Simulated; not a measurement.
Geometry relaxation of KZnP (charge −4) (part 3 of 3)

Continued. System: KZnP (P6₃/mmc, 6 atoms in the cell, total charge −4). Method: DFT, PBE, plane waves, PAW, no spin polarisation; cutoff 420 eV, 5×5×2 k-mesh, Fermi–Dirac smearing. The structure derives from an entry of the Crystallography Open Database. Some settings of this run were made unusual or wrong on purpose.

Geometry of the input (Å; fractional positions):
```
2.0520  3.5541  0.0000
-2.0520  3.5541  0.0000
0.0000  0.0000  10.1746
P  0.3333  0.3334  0.2500
P  0.6666  0.6667  0.7500
Zn 0.3333  0.3334  0.7500
Zn 0.6666  0.6667  0.2500
K  0.0000  0.0000  0.0000
K  0.0000  0.0000  0.5000
```

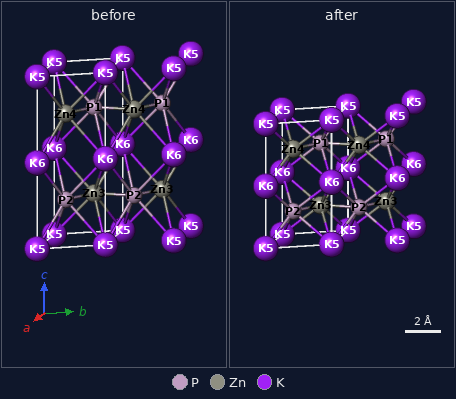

Before (left) and after (right) the relaxation, at one scale (ball-and-stick view of the reduced cell, repeated 1 × 2 × 1, seen slightly off an axis). The atoms keep their places relative to the cell (all moves are under 0.005 Å). The volume changes by −33.0 %, with a = b 4.104 → 3.951 Å (−3.7 %), c 10.175 → 7.354 Å (−27.7 %). Among the contacts that change: Zn3–K5 3.476 → 2.930 Å, P1–K5 3.476 → 2.930 Å, P1–Zn4 2.369 → 2.281 Å. The space group stays P6_3/mmc (No. 194). The energy rises by 3502 meV per atom in 8 geometry steps. All forces vanish by symmetry, so only the cell relaxes. Pressure: −7.87 GPa at the start and 0.00 GPa at the end. 1 further SCF at an unchanged geometry re-selected the plane-wave basis for the new cell. The energy change given includes the shifts at the re-selections in mid-walk, which come without any move. A last SCF at the same geometry on a re-selected plane-wave basis shifts the energy by +0.0 meV per atom. (Atoms are counted from 1 in the order of the input.)

```
basis re-selected at this cell: Δ(F+E_penalty+E_count) = +1.549e-4 eV, ΔP = +0.001 GPa vs the last step (what re-selecting the basis moved, of the pressure what is left beyond the Pulay correction that the steps carried, after the strain that the cell walked since its last selection, with what the two solves' SCF thresholds leave and, on support functions, any second-order correction that the steps lacked; it is no measure of the basis error at this ecutwfc). This SCF's stress stands 5.20e-3 GPa from its target on what of the cell is left free (relax.cell.stress_tol is 5.00e-2 GPa) and its largest allowed force component is 1.23e-16 eV/Å (relax.f_tol is 1.00e-2 eV/Å): within both
SCF converged after 5 iterations
Free energy (F): -11177.361563 eV
Harris-Foulkes:  -11177.361563 eV  (|F-HF|=3.64e-12)
Internal energy: -11177.277808 eV  (E = F + TS)
E sigma→0 (E₀):  -11177.319685 eV
Entropy (-TS):   -0.083755 eV (-13.959 meV/atom)
Fermi energy:    12.364566 eV
--- Per-component energies (eV) ---
  E_band       = 50.149287
  E_kinetic    = 998.020466
  E_local      = -4402.830193  (includes V_loc(G=0)·N_el)
  E_nonlocal   = 1325.279111
  E_hartree    = 1803.300908
  E_xc         = -720.764318
  E_vxc        = -624.972357  (∫ρ·V_xc dr)
  E_paw        = -6351.744854  (= ΣΔE_a)
  E_vpaw       = -851.948920  (= ΣTr[D̂ρ^β])
  E_aug_tail   = -0.000718  (compensation charges beyond the density's cutoff)
  E_ewald      = -3828.538211
  E_smearing   = -0.083755  (= −TS)
  E_closure    = 0.000000  (closes the sum)
  E_deformation_potential = -70.613655  (in the stress; not in F)
  Σ components = -11177.361563   (vs F -11177.361563, Δ=0.00e0)
--- Forces (eV/Å), atoms counted from 1 ---
  atom   1  P     -0.00000000    -0.00000000     0.00000000
  atom   2  P     -0.00000000     0.00000000     0.00000000
  atom   3  Zn     0.00000000    -0.00000000     0.00000000
  atom   4  Zn     0.00000000     0.00000000     0.00000000
  atom   5  K      0.00000000    -0.00000000     0.00000000
  atom   6  K      0.00000000    -0.00000000    -0.00000000
  max |Σ_I F_I| component: 5.55e-17 eV/Å
--- Stress (GPa, compression-positive) ---
       -0.005197       0.000000       0.000000
       -0.000000      -0.005197       0.000000
        0.000000       0.000000       0.003908
  P = ⅓ Tr σ = -0.0022 GPa (-0.022 kbar)
--- Band table (eV; the first three rows and the last of 10) ---
  k-point 0: bands = ["-20.0388", "-19.9848", "-4.9407", "-3.6648", "-3.5825", "-3.5825", "-3.4880", "-3.4880", "-1.9952", "-0.2239", "1.9895", "1.9895", "2.1036", "2.1036", "2.5477", "2.5477", "2.6326", "2.6394", "2.6394", "2.9871", "5.4653", "8.4758", "8.4758", "9.1669", "9.2949", "9.2949", "11.2166", "11.8739", "11.9306", "12.3216", "12.3216", "14.4057", "14.4057", "14.4766", "14.4766", "15.5611", "16.8634", "17.5528", "17.5528", "18.2758"]
  k-point 1: bands = ["-20.0119", "-20.0119", "-4.4446", "-4.4446", "-3.5358", "-3.5358", "-3.5358", "-3.5358", "-1.0046", "-1.0046", "2.0473", "2.0473", "2.0473", "2.0473", "2.5926", "2.5926", "2.5926", "2.5926", "2.7295", "2.7295", "7.0761", "7.0761", "8.8341", "8.8341", "8.8341", "8.8341", "11.5589", "11.5589", "13.1186", "13.1186", "13.1186", "13.1186", "14.2990", "14.2990", "15.8979", "15.8979", "15.8979", "15.8979", "16.4277", "16.4277"]
  k-point 2: bands = ["-20.0227", "-19.9717", "-4.7356", "-4.0024", "-3.6720", "-3.6367", "-3.6240", "-3.5282", "-1.3040", "-0.4187", "2.0755", "2.0930", "2.1449", "2.1772", "2.5508", "2.5609", "2.5630", "2.6349", "2.6822", "3.0027", "6.2069", "6.5660", "7.0204", "8.1064", "8.2938", "8.9569", "11.4057", "12.2606", "12.6119", "13.2595", "14.0223", "14.8802", "14.9911", "15.1348", "15.2811", "15.5833", "17.1002", "17.5442", "17.9134", "18.8965"]
  k-point 9: bands = ["-19.9664", "-19.9664", "-4.1699", "-4.1699", "-3.9302", "-3.9302", "-3.8122", "-3.8122", "-0.3428", "-0.3428", "2.3084", "2.3084", "2.3973", "2.3973", "2.5329", "2.5329", "2.5891", "2.5891", "3.0216", "3.0216", "4.3672", "4.3672", "6.4741", "6.4741", "8.5484", "8.5484", "11.1241", "11.1241", "13.6412", "13.6412", "16.0373", "16.0373", "16.6316", "16.6316", "17.5995", "17.5995", "18.1038", "18.1038", "19.1298", "19.1298"]
--- Relaxed structure (9 steps of the walk, 9 accepted, 2 SCFs on fresh bases) ---
  F+E_penalty+E_count = -11177.36156297 eV   max|allowed force component| = 1.234e-16 eV/Å   (the final SCF, on the basis selected at the relaxed cell)
  cell:  # Å, volume = 99.4201 Å³
    - [1.9755616434689418, 3.4217731399724793, 0.0]
    - [-1.9755616434689418, 3.4217731399724793, 0.0]
    - [0.0, 0.0, 7.35363980272483]
  atoms:
    - { symbol: P, position: [0.3333333333333333, 0.3333333333333333, 0.24999999999999997] }
    - { symbol: P, position: [0.6666666666666666, 0.6666666666666666, 0.7499999999999999] }
    - { symbol: Zn, position: [0.3333333333333333, 0.3333333333333333, 0.7499999999999999] }
    - { symbol: Zn, position: [0.6666666666666666, 0.6666666666666666, 0.24999999999999997] }
    - { symbol: K, position: [-3.392197547164022e-17, -2.2619167823478836e-17, -2.8818992084909862e-36] }
    - { symbol: K, position: [-3.392197547164022e-17, -2.2619167823478836e-17, 0.49999999999999994] }
```

Trajectory as extended XYZ (Å, eV, eV/Å), 11 frames, from step=1 to step=11
```
6
Lattice="2.0520 3.5541 0.0000 -2.0520 3.5541 0.0000 0.0000 0.0000 10.1746" Properties=species:S:1:pos:R:3:forces:R:3 step=1 energy=-11198.37207 pressure_GPa=-7.87
P     0.0000    2.3694    2.5436    0.0000   0.0000   0.0000
P     0.0000    4.7388    7.6309    0.0000   0.0000   0.0000
Zn    0.0000    2.3694    7.6309    0.0000   0.0000   0.0000
Zn    0.0000    4.7388    2.5436    0.0000   0.0000   0.0000
K     0.0000    0.0000    0.0000    0.0000   0.0000   0.0000
K     0.0000    0.0000    5.0873    0.0000   0.0000   0.0000
6
Lattice="2.0286 3.5136 0.0000 -2.0286 3.5136 0.0000 0.0000 0.0000 9.6786" Properties=species:S:1:pos:R:3:forces:R:3 step=2 energy=-11195.46289 pressure_GPa=-7.31
P     0.0000    2.3424    2.4197    0.0000   0.0000   0.0000
P     0.0000    4.6849    7.2590    0.0000   0.0000   0.0000
Zn    0.0000    2.3424    7.2590    0.0000   0.0000   0.0000
Zn    0.0000    4.6849    2.4197    0.0000   0.0000   0.0000
K     0.0000    0.0000    0.0000    0.0000   0.0000   0.0000
K     0.0000    0.0000    4.8393    0.0000   0.0000   0.0000
6
Lattice="2.0022 3.4679 0.0000 -2.0022 3.4679 0.0000 0.0000 0.0000 9.1859" Properties=species:S:1:pos:R:3:forces:R:3 step=3 energy=-11191.92026 pressure_GPa=-6.14
P     0.0000    2.3119    2.2965    0.0000   0.0000   0.0000
P     0.0000    4.6239    6.8894    0.0000   0.0000   0.0000
Zn    0.0000    2.3119    6.8894    0.0000   0.0000   0.0000
Zn    0.0000    4.6239    2.2965    0.0000   0.0000   0.0000
K     0.0000    0.0000    0.0000    0.0000   0.0000   0.0000
K     0.0000    0.0000    4.5930    0.0000   0.0000   0.0000
6
Lattice="1.9802 3.4297 0.0000 -1.9802 3.4297 0.0000 0.0000 0.0000 8.6902" Properties=species:S:1:pos:R:3:forces:R:3 step=4 energy=-11187.96776 pressure_GPa=-4.47
P     0.0000    2.2865    2.1725    0.0000   0.0000   0.0000
P     0.0000    4.5730    6.5176    0.0000   0.0000   0.0000
Zn    0.0000    2.2865    6.5176    0.0000   0.0000   0.0000
Zn    0.0000    4.5730    2.1725    0.0000   0.0000   0.0000
K     0.0000    0.0000    0.0000    0.0000   0.0000   0.0000
K     0.0000    0.0000    4.3451    0.0000   0.0000   0.0000
6
Lattice="1.9654 3.4042 0.0000 -1.9654 3.4042 0.0000 0.0000 0.0000 8.1942" Properties=species:S:1:pos:R:3:forces:R:3 step=5 energy=-11183.75122 pressure_GPa=-2.26
P     0.0000    2.2695    2.0485    0.0000   0.0000   0.0000
P     0.0000    4.5390    6.1456    0.0000   0.0000   0.0000
Zn    0.0000    2.2695    6.1456    0.0000   0.0000   0.0000
Zn    0.0000    4.5390    2.0485    0.0000   0.0000   0.0000
K     0.0000    0.0000    0.0000    0.0000   0.0000   0.0000
K     0.0000    0.0000    4.0971    0.0000   0.0000   0.0000
6
Lattice="1.9948 3.4551 0.0000 -1.9948 3.4551 0.0000 0.0000 0.0000 7.6855" Properties=species:S:1:pos:R:3:forces:R:3 step=6 energy=-11181.66136 pressure_GPa=-2.25
P     0.0000    2.3034    1.9214    0.0000   0.0000   0.0000
P     0.0000    4.6068    5.7641    0.0000   0.0000   0.0000
Zn    0.0000    2.3034    5.7641    0.0000   0.0000   0.0000
Zn    0.0000    4.6068    1.9214    0.0000   0.0000   0.0000
K     0.0000    0.0000    0.0000    0.0000   0.0000   0.0000
K     0.0000    0.0000    3.8427    0.0000   0.0000   0.0000
6
Lattice="1.9743 3.4195 0.0000 -1.9743 3.4195 0.0000 0.0000 0.0000 7.3464" Properties=species:S:1:pos:R:3:forces:R:3 step=7 energy=-11177.20556 pressure_GPa=0.16
P     0.0000    2.2797    1.8366    0.0000   0.0000   0.0000
P     0.0000    4.5593    5.5098    0.0000   0.0000   0.0000
Zn    0.0000    2.2797    5.5098    0.0000   0.0000   0.0000
Zn    0.0000    4.5593    1.8366    0.0000   0.0000   0.0000
K     0.0000    0.0000    0.0000    0.0000   0.0000   0.0000
K     0.0000    0.0000    3.6732    0.0000   0.0000   0.0000
6
Lattice="1.9759 3.4224 0.0000 -1.9759 3.4224 0.0000 0.0000 0.0000 7.3616" Properties=species:S:1:pos:R:3:forces:R:3 step=8 energy=-11177.47129 pressure_GPa=-0.02
P     0.0000    2.2816    1.8404    0.0000   0.0000   0.0000
P     0.0000    4.5632    5.5212    0.0000   0.0000   0.0000
Zn    0.0000    2.2816    5.5212    0.0000   0.0000   0.0000
Zn    0.0000    4.5632    1.8404    0.0000   0.0000   0.0000
K     0.0000    0.0000    0.0000    0.0000   0.0000   0.0000
K     0.0000    0.0000    3.6808    0.0000   0.0000   0.0000
6
Lattice="1.9759 3.4224 0.0000 -1.9759 3.4224 0.0000 0.0000 0.0000 7.3616" Properties=species:S:1:pos:R:3:forces:R:3 step=9 energy=-11177.46375 pressure_GPa=-0.06
P     0.0000    2.2816    1.8404    0.0000   0.0000   0.0000
P     0.0000    4.5632    5.5212    0.0000   0.0000   0.0000
Zn    0.0000    2.2816    5.5212    0.0000   0.0000   0.0000
Zn    0.0000    4.5632    1.8404    0.0000   0.0000   0.0000
K     0.0000    0.0000    0.0000    0.0000   0.0000   0.0000
K     0.0000    0.0000    3.6808    0.0000   0.0000   0.0000
6
Lattice="1.9756 3.4218 0.0000 -1.9756 3.4218 0.0000 0.0000 0.0000 7.3536" Properties=species:S:1:pos:R:3:forces:R:3 step=10 energy=-11177.36172 pressure_GPa=-0.00
P     0.0000    2.2812    1.8384    0.0000   0.0000   0.0000
P     0.0000    4.5624    5.5152    0.0000   0.0000   0.0000
Zn    0.0000    2.2812    5.5152    0.0000   0.0000   0.0000
Zn    0.0000    4.5624    1.8384    0.0000   0.0000   0.0000
K     0.0000    0.0000    0.0000    0.0000   0.0000   0.0000
K     0.0000    0.0000    3.6768    0.0000   0.0000   0.0000
6
Lattice="1.9756 3.4218 0.0000 -1.9756 3.4218 0.0000 0.0000 0.0000 7.3536" Properties=species:S:1:pos:R:3:forces:R:3 step=11 energy=-11177.36156 pressure_GPa=-0.00
P     0.0000    2.2812    1.8384    0.0000   0.0000   0.0000
P     0.0000    4.5624    5.5152    0.0000   0.0000   0.0000
Zn    0.0000    2.2812    5.5152    0.0000   0.0000   0.0000
Zn    0.0000    4.5624    1.8384    0.0000   0.0000   0.0000
K     0.0000    0.0000    0.0000    0.0000   0.0000   0.0000
K     0.0000    0.0000    3.6768    0.0000   0.0000   0.0000
```

What the run reported

```csv
quantity,value
outcome,converged
space group (tolerance 0.01 Å),P6₃/mmc (194)
electrons treated,56
free energy,−11177.3616 eV
Fermi energy,12.365 eV
pressure,0.00 GPa
final volume,99.42 Å³
largest force (length of the vector) at the end,under 0.001 eV/Å
final cell,"a = 3.951 Å, b = 3.951 Å, c = 7.354 Å, α = 90.00°, β = 90.00°, γ = 60.00°"
wall time,52 s
peak memory,0.41 GiB
```

What went wrong

A setting was made wrong on purpose: a charge that the system can't hold (`total_charge`). So large a charge makes the cell unphysical, and its energy depends on the uniform background. The run converged all the same; its numbers are those of the faulty input and shouldn't be used. Warnings of the run: the structure was made exactly symmetric.

Hardware used: one thread of Arm Neoverse V2. The host was shared with other jobs. The program was a development build.
